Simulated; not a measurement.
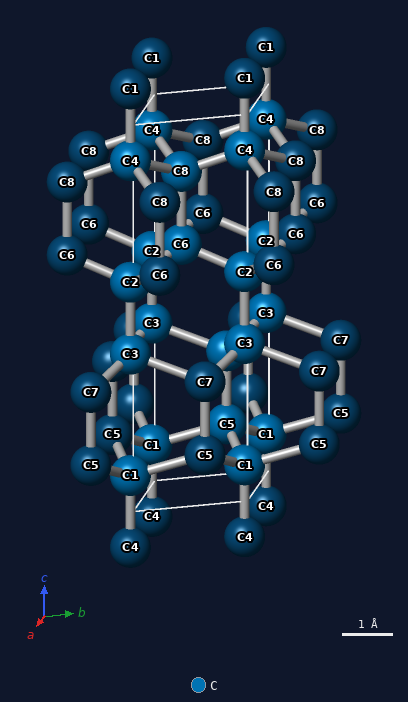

Figure 1. The input geometry (ball-and-stick view of the cell of the calculation, seen slightly off an axis; neighbours outside the cell are drawn fainter; atoms are numbered from 1 in the order of the input). Near neighbours in the crystal (not all of them lie inside the picture): C has 4 C at 1.41 to 1.63 Å.

# Single-point calculation, with input and output: C

System: C (Amm2, 8 atoms in the cell).
Method: DFT PBE, scalar-relativistic, plane waves, PAW, PAW set soft_1, no spin polarisation.

The structure derives from an entry of the Crystallography Open Database. Figures and captions count atoms from 1; the log counts them from 0 in places.

Input file
```yaml
crystal:
  lattice:
    - [2.4760125462, 0.0, 0.0]
    - [-1.2380062731, 2.1442897651, 0.0]
    - [0.0, 0.0, 8.16600358]
  atoms:
    - { symbol: C, position: [-0.0137570027, -0.0275140053, 0.0929732494] }
    - { symbol: C, position: [-0.0137570027, -0.0275140053, 0.5929732494] }
    - { symbol: C, position: [-0.0137570027, -0.0275140053, 0.4070267506] }
    - { symbol: C, position: [-0.0137570027, -0.0275140053, 0.9070267506] }
    - { symbol: C, position: [0.347090336, 0.694180672, 0.1555299995] }
    - { symbol: C, position: [0.6804236693, 0.3608473387, 0.6555299995] }
    - { symbol: C, position: [0.347090336, 0.694180672, 0.3444700005] }
    - { symbol: C, position: [0.6804236693, 0.3608473387, 0.8444700005] }
basis:
  ecutwfc: 520.0
kpoints:
  mp_grid: { grid: [12, 12, 4] }
hamiltonian:
  xc: pbe
  pseudopotentials: { kind: paw, paw: { folder: soft_1 } }
scf:
  occupations: { method: gaussian, width: 0.05 }
output:
  forces: true
  stress: true
  eigenvalues: true
  write_density: true
  write_potential: true
  elf: true
  volumetric_format: npy
```

Hardware: 2 threads of Arm Neoverse N1, 98 GiB of memory available, shared host.

Command:
```bash
dft run input.yaml --threads 2 --pin off --max-ram 4096MiB --backend cpu --events-out ev --progress --plain --runs-dir out
```

Log
```
Engine: dft, aarch64-unknown-linux-gnu
Pseudopotentials: kind: paw
Pseudopotential: C, paw, valence charge 4, recommended cutoff 420 eV (normal), [file]
Functional definition: PBE
  parameter kappa = 0.804
  parameter beta = 0.06672455060314922
  exchange = pbe_x(kappa = kappa, mu = beta*pi^2/3)
  correlation = pbe_c(beta = beta)
Crystal: 8 atoms, lattice volume = 43.356 Å³
Basis set: ecut = 520 eV, 1177 PW (Γ), exchange–correlation on 40×40×128 points (8 copies of the dense FFT grid, shifted against one another)
Bands: 24, of which v1, the nominal top of the filled ones, is band 16 counted from 1 (15 counted from 0)
Symmetry: 4 space group operations
Space group: Amm2 (ITA 38), of the structure as read, at distance tolerance 3.5e-5 Å
k-points: 129 of 576 (time reversal used)
Non-local potential: C, projectors of the file, l = 0: 2, l = 1: 2, l = 2: 1
PAW form: soft (Blöchl's): semilocal exchange-correlation on the pseudo side does not see the compensation charge
PAW one-centre angular grid: C, 110 points (default); XC on 64 Gauss nodes
Initial density: superposition of atomic densities (chi_scale 0.1, normalization cell)
Initial wavefunctions: pseudopotential atomic-orbital guess
Functional: x = pbe(κ = 0.804, μ = 0.2195149727645171), c = pbe(β = 0.06672455060314922)
SCF iter   1: F=—  HF=-2007.892584 eV  |F-HF|=—  |Δ(HF+E_count)|=         —  Δρ=1.52e-1  dr2=7.05e0  ethr=3.10e-3  ⟨swp⟩=5.9  Hψ=14674  notcnv=0  defer=14
preconditioner: auto → none  [insulator: Δε(μ)=3.704 eV  Ē_g=17.520 eV  σ=0.050 eV  W_gap=1.00  n_scr=6 (ndim 8)  ℏωp=31.9 eV  f_vac=0.000  D(μ)=0.00/eV (n_scr^D=0)  ε∞_Penn≈4.3]
SCF iter   2: F=—  HF=-2005.550519 eV  |F-HF|=—  |Δ(HF+E_count)|=    2.34e0  Δρ=6.22e-2  dr2=1.08e0  ethr=3.10e-3  ⟨swp⟩=3.0  Hψ=7486  notcnv=0  defer=327
SCF iter   3: F=—  HF=-2005.254765 eV  |F-HF|=—  |Δ(HF+E_count)|=   2.96e-1  Δρ=5.42e-3  dr2=4.36e-3  ethr=3.10e-3  ⟨swp⟩=2.8  Hψ=5422  notcnv=0  defer=327
SCF iter   4: F=—  HF=-2005.257211 eV  |F-HF|=—  |Δ(HF+E_count)|=   2.45e-3  Δρ=5.37e-4  dr2=2.15e-4  ethr=1.36e-5  ⟨swp⟩=2.6  Hψ=5088  notcnv=0  defer=327
SCF iter   5: F=—  HF=-2005.257163 eV  |F-HF|=—  |Δ(HF+E_count)|=   4.78e-5  Δρ=1.81e-4  dr2=9.52e-6  ethr=6.71e-7  ⟨swp⟩=2.0  Hψ=4205  notcnv=0  defer=327
SCF iter   6: F=—  HF=-2005.257146 eV  |F-HF|=—  |Δ(HF+E_count)|=   1.67e-5  Δρ=4.85e-5  dr2=2.96e-7  ethr=2.97e-8  ⟨swp⟩=2.1  Hψ=4586  notcnv=0  defer=327
SCF iter   7: F=-2005.257147 eV  HF=-2005.257147 eV  |F-HF|=1.13e-9  |Δ(HF+E_count)|=   5.38e-7  Δρ=8.52e-6  dr2=1.92e-8  ethr=3.13e-10  ⟨swp⟩=16.3  Hψ=23378  notcnv=0
SCF 1 converged in 7 iterations: F = -2005.257147 eV  dr2 = 1.92e-8
  greatest PAW one-centre occupation: 0.659 electrons in one spin orbital (limit 2), on the C atom at site 3 (counted from 0), in its partial waves of l = 0
```

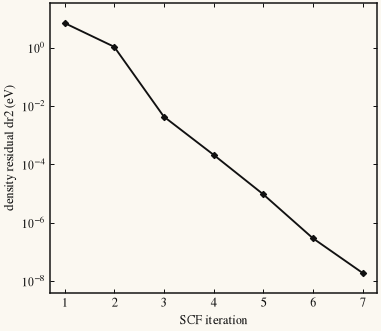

Figure 2. Convergence of the self-consistent field: density residual dr2 against the SCF iteration. The residual falls at every step.

```
SCF converged after 7 iterations
Free energy (F): -2005.257147 eV
Harris-Foulkes:  -2005.257147 eV  (|F-HF|=1.13e-9)
Internal energy: -2005.257147 eV  (E = F + TS)
E sigma→0 (E₀):  -2005.257147 eV
Fermi energy:    16.713061 eV
--- Per-component energies (eV) ---
  E_band       = 156.257268
  E_kinetic    = 733.158964
  E_local      = -435.374276  (includes V_loc(G=0)·N_el)
  E_nonlocal   = 186.017587
  E_hartree    = 105.677986
  E_xc         = -385.063625
  E_vxc        = -475.804588  (∫ρ·V_xc dr)
  E_paw        = -801.080830  (= ΣΔE_a)
  E_vpaw       = -63.095909  (= ΣTr[D̂ρ^β])
  E_aug_tail   = 0.000009  (compensation charges beyond the density's cutoff)
  E_ewald      = -1408.592962
  E_smearing   = -0.000000  (= −TS)
  E_closure    = -0.000000  (closes the sum)
  Σ components = -2005.257147   (vs F -2005.257147, Δ=0.00e0)
--- Forces (eV/Å), atoms counted from 1 ---
  atom   1  C     -0.00000000     3.48325842    -0.49499408
  atom   2  C     -0.00000000     4.80879328    -0.62148866
  atom   3  C     -0.00000000     3.48325842     0.49499408
  atom   4  C     -0.00000000     4.80879328     0.62148866
  atom   5  C      0.00000000    -3.49049184     0.54633253
  atom   6  C     -0.00000000    -4.80159134     0.67141856
  atom   7  C      0.00000000    -3.49049184    -0.54633253
  atom   8  C     -0.00000000    -4.80159134    -0.67141856
  max |Σ_I F_I| component: 6.30e-5 eV/Å
--- Stress (GPa, compression-positive) ---
       28.417194       0.000000       0.000000
        0.000000      34.508976       0.000000
        0.000000       0.000000      27.808653
  P = ⅓ Tr σ = 30.2449 GPa (302.449 kbar)
--- Band table (eV; the first three rows and the last of 129) ---
  k-point 0: bands = ["-7.9772", "-6.2844", "-6.1791", "-2.0648", "0.2350", "7.1667", "7.2501", "10.4179", "10.4433", "11.7794", "11.8652", "13.2715", "13.2722", "14.1855", "15.1054", "15.1585", "18.6526", "18.7542", "19.7862", "20.9528", "21.0761", "21.7091", "22.5940", "22.8035"]
  k-point 1: bands = ["-7.8672", "-6.9925", "-5.2673", "-2.8749", "1.2290", "5.0560", "9.3540", "10.4273", "10.4851", "11.7317", "11.8170", "13.2124", "13.3743", "13.5970", "15.0032", "15.0526", "18.7708", "18.8647", "20.2403", "20.7923", "20.9400", "21.6340", "22.5670", "22.6792"]
  k-point 2: bands = ["-7.5384", "-7.5379", "-4.1254", "-4.1209", "3.0201", "3.0265", "10.3160", "10.4370", "11.3222", "11.6868", "11.7428", "11.9588", "13.4838", "13.5616", "14.8927", "14.9385", "18.8992", "18.9834", "20.5925", "20.8018", "21.0876", "21.1215", "22.4737", "22.7578"]
  k-point 128: bands = ["-3.0284", "-2.9258", "-0.0013", "0.1259", "2.0557", "2.7495", "3.9169", "4.6775", "5.4889", "6.1149", "6.5992", "6.7676", "7.7697", "7.8186", "9.8991", "10.6427", "20.1754", "20.2525", "22.1374", "22.7955", "24.5918", "25.1448", "25.3382", "25.3422"]
```

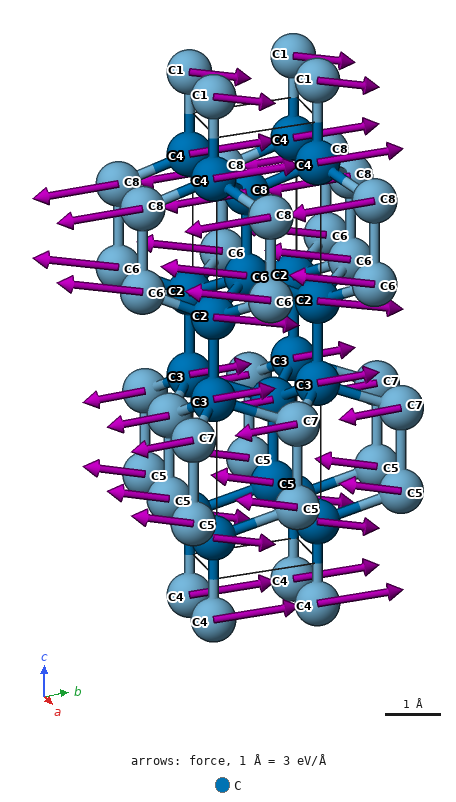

Figure 3. Forces on the atoms as pink arrows (ball-and-stick view of the cell of the calculation, seen slightly off an axis; neighbours outside the cell are drawn fainter; atoms are numbered from 1 in the order of the input). The largest act on C2, C4, C6, C8 (4.85 eV/Å); C5, C7 (3.53 eV/Å); C1, C3 (3.52 eV/Å). The geometry is not a stationary point of this energy.

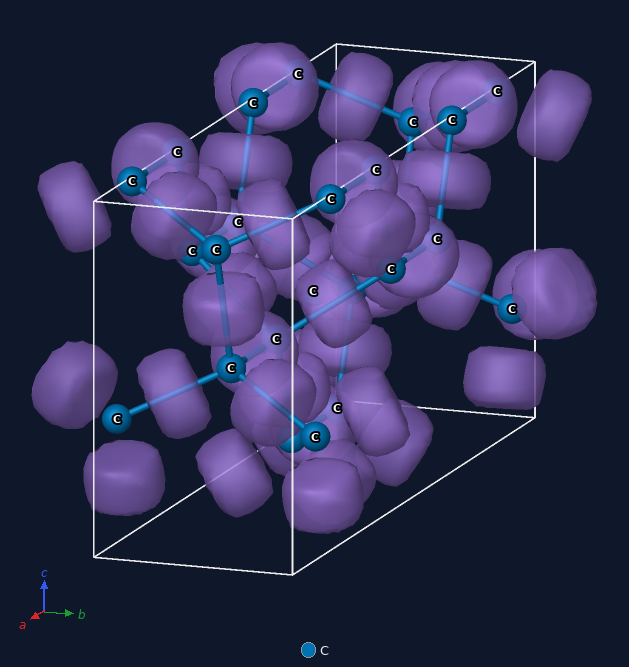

Figure 4. Isosurface of the electron localisation function at 0.7 (purple), seen slightly off an axis. Only the valence region is drawn (cores and ρ < 0.01 e/Å³ removed). Sticks mark near contacts. The outline is the cell set on symmetry axes. Profiles from the grid: C–C (1.41 Å): the ELF peaks at about 0.95 between the atoms, which marks a covalent bond. The fields are those of the smooth PAW valence density.

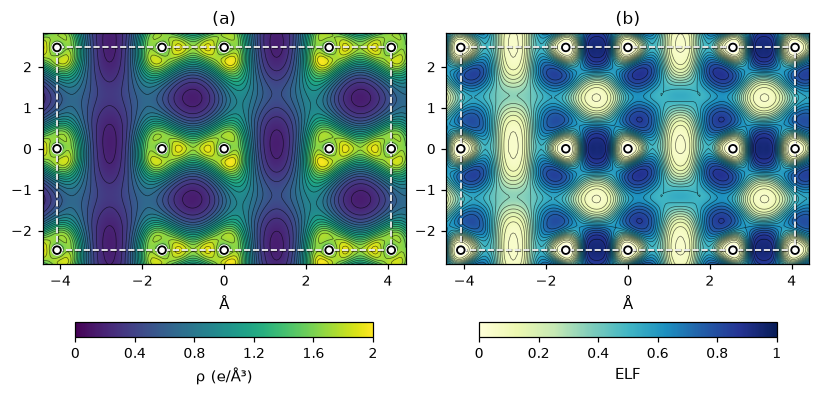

Figure 5. (a) valence pseudo-density; (b) ELF on the (011̄) plane of the conventional cell. Circles mark the nuclei in the plane (C). Atoms in the plane: C. C–C (1.52 Å): ρ is about 1.7 e/Å³ halfway; the ELF peaks at about 0.95 between the atoms, which marks a covalent bond. Away from the nuclei the density in this plane falls to 0.16 e/Å³ at its lowest.

Results in brief

```csv
quantity,value
outcome,converged
space group (tolerance 0.01 Å),Amm2 (38)
electrons treated,32
free energy,−2005.2571 eV
Fermi energy,16.713 eV
gap on the k-point mesh,3.11 eV
pressure,30.24 GPa
largest force (length of the vector),4.849 eV/Å
wall time,22 s (CPU time 44 s)
peak memory,0.44 GiB
```

Remarks

The cell is under a pressure of 30 GPa at this level, so it is not at its volume of zero pressure.
